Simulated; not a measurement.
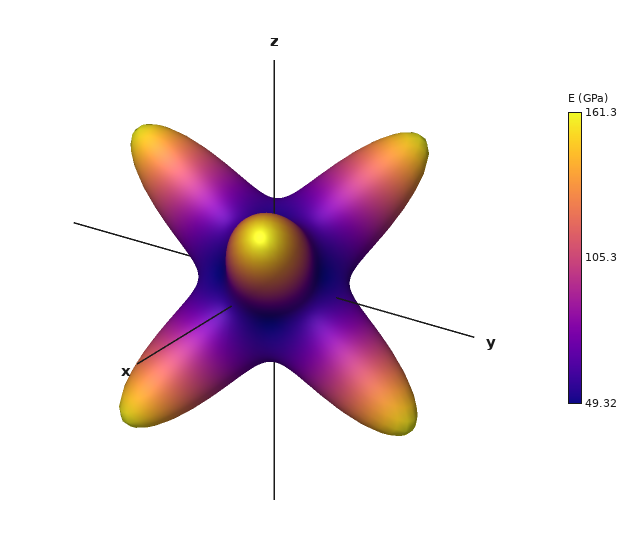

Young's modulus as a surface whose radius and colour give its value in each direction for GeSb₂Te₄, space group R3m (No. 160).

Over all directions E runs from 49 to 161 GPa, a ratio of 3.3, a strong anisotropy. E is 59 GPa along x, 59 GPa along y and 55 GPa along z, and 125 GPa along the body diagonal x + y + z. The Hill averages are K = 56 GPa and G = 35 GPa with the ions clamped, Poisson's ratio 0.24; K/G = 1.59.

Computed with an electronic-structure code: elastic stress-strain coefficients at zero temperature from small strains of the given cell, Voigt order xx yy zz yz xz xy, Cartesian axes of the cell vectors; plane waves with PAW datasets, Γ-centred k mesh. Level: PBEsol, no spin polarisation.

wave cutoff 420 eV; k mesh 12×12×12; occupations Gaussian; smearing width 0.02 eV; ions clamped; strain amplitude 0.002.

Structure:
```
CELL_PARAMETERS angstrom
2.11716 1.22234 13.46994
-2.11716 1.22234 13.46994
0.00000 -2.44468 13.46994
ATOMIC_POSITIONS crystal
Ge 0.57049 0.57049 0.57049
Sb 0.42826 0.42826 0.42826
Sb 0.99696 0.99696 0.99696
Te 0.86882 0.86882 0.86882
Te 0.13720 0.13720 0.13720
Te 0.71140 0.71140 0.71140
Te 0.28687 0.28687 0.28687
```

Note: a crossing between the sampled k points may be missed.

The PBEsol elastic-constant run behind this (7 atoms in its input) took 8.4 min of wall time on 4 threads of Intel Xeon 6975P-C (Granite Rapids), with a peak memory of 5.1 GiB. Launch command: `dft run input.yaml --threads 4 --pin off --max-ram 12288MiB --backend cpu --events-out ev --progress --plain --runs-dir out`. The host was shared, so the time is rough. The program was a development build.
